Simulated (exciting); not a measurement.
# A series of single points on TiOs

System: TiOs (Pm-3m, 2 atoms in the cell).
Method: Kohn-Sham DFT of a periodic cell, PBEsol, all-electron LAPW+lo, shipped species files, no spin polarisation (exciting sodium).

The 7 runs differ only in the geometry, by an even scaling of the cell at fixed fractional positions. The structure derives from an entry of the Crystallography Open Database.

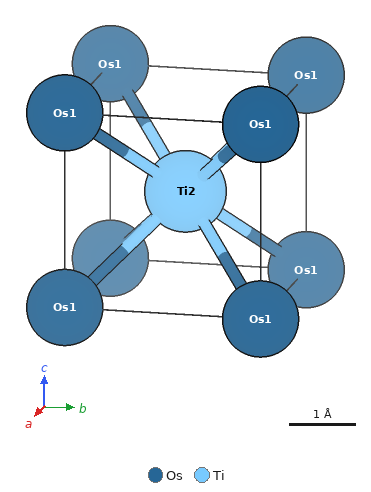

Figure 1. The structure of run 4 (ball-and-stick view of the cell of the calculation, seen slightly off an axis; atoms are numbered from 1 in the order of the input).

## Input of run 4
```
<input>
  <title>TiOs</title>
  <structure speciespath="./" tshift="false">
    <crystal scale="1">
      <basevect>5.820356463847 0.000000000000 0.000000000000</basevect>
      <basevect>0.000000000000 5.820356463847 0.000000000000</basevect>
      <basevect>0.000000000000 0.000000000000 5.820356463847</basevect>
    </crystal>
    <species speciesfile="Os.xml" rmt="2.3">
      <atom coord="0.000000000000 0.000000000000 0.000000000000"/>
    </species>
    <species speciesfile="Ti.xml" rmt="2">
      <atom coord="0.500000000000 0.500000000000 0.500000000000"/>
    </species>
  </structure>
  <groundstate do="fromscratch" ngridk="9 9 9" rgkmax="9" gmaxvr="14" lmaxapw="10" lmaxmat="10" lmaxvr="8" xctype="GGA_PBE_SOL" stype="Fermi Dirac" swidth="0.00183747" nempty="18" ValenceRelativity="iora*" epsengy="1e-05" epspot="1e-05" maxscl="60" tforce="true" outputlevel="normal"/>
</input>
```

Command:
```bash
OMP_NUM_THREADS=1 exciting_smp
```

Run 6 has the same physical settings and fractional positions; its lattice vectors (Å) are:
```
   3.120531    0.000000    0.000000
   0.000000    3.120531    0.000000
   0.000000    0.000000    3.120531
```

## Results, with one run withheld

```tsv
run	volume per atom (Å³)	free energy per atom, from the lowest run given (meV)
1	13.733	25.43
2	14.025	7.15
3	14.317	0.00
4	14.609	2.28
5	14.901	14.16
6	15.193	?
7	15.486	62.12
```

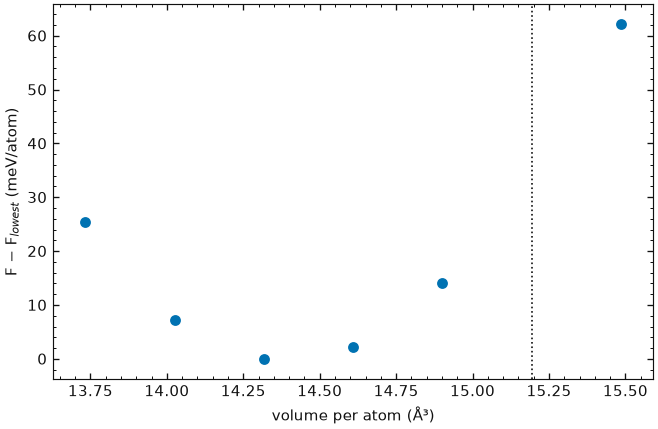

Figure 2. Free energy per atom of the runs given; the dotted line marks run 6.

Estimate the energy of run 6 from the others.

A cubic polynomial in V^(−2/3) (the Birch–Murnaghan form), fitted to the 6 runs given, misses them by at most 0.15 meV per atom. With x = V^(−2/3) − 0.16823 Å⁻², it reads F = 0.2538 − 1572.9 x + 9.3607e+05 x² − 2.3375e+06 x³ (meV per atom). At run 6 it gives 34.20 meV per atom, and the run itself gives 34.72. The fit has its minimum at 14.384 Å³ per atom, where V d²F/dV² gives 263 GPa: the bulk modulus at this level, since symmetry fixes the shape and the positions.

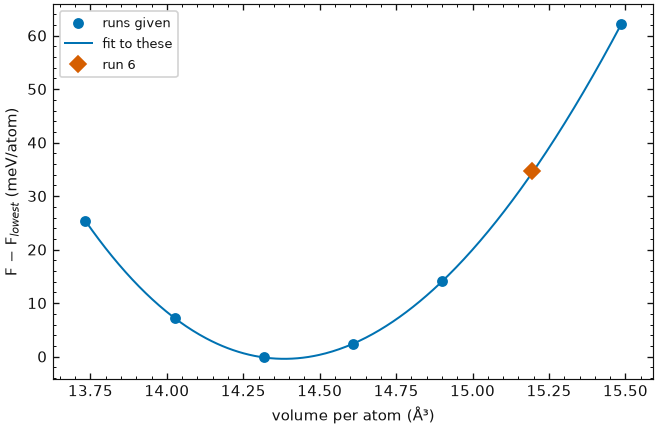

Figure 3. The fit and the withheld run.

## Some lines of the output (run 6)
```
[...]
 Fermi energy                               :         0.47848648
 DOS at Fermi energy (states/Ha/cell)       :        21.96690365
 Absolute change in total energy   (target) :  0.119494E-02  ( 0.100000E-04)
 Total energy                               :    -18129.96330547
 Fermi energy                               :         0.47848649
 DOS at Fermi energy (states/Ha/cell)       :        21.96695645
 Absolute change in total energy   (target) :  0.111511E-03  ( 0.100000E-04)
 Total energy                               :    -18129.96329783
 DOS at Fermi energy (states/Ha/cell)       :        21.96695866
 Absolute change in total energy   (target) :  0.764063E-05  ( 0.100000E-04)
 Total energy                               :    -18129.96330474
 Absolute change in total energy   (target) :  0.690804E-05  ( 0.100000E-04)
 Total energy                               :    -18129.96330643
 DOS at Fermi energy (states/Ha/cell)       :        21.96696147
```

Notes: Spin–orbit coupling is left out, which matters for Os.

Wall times with 2 atoms in the input: PBEsol equation of state (6 runs), 2.8 to 3.8 min each; PBEsol single point, 3.8 min. They ran on one thread of Intel Xeon at 2.5 GHz (Skylake/Cascade Lake). Each time covers all that its run computed. The hosts were shared, so the times are rough.
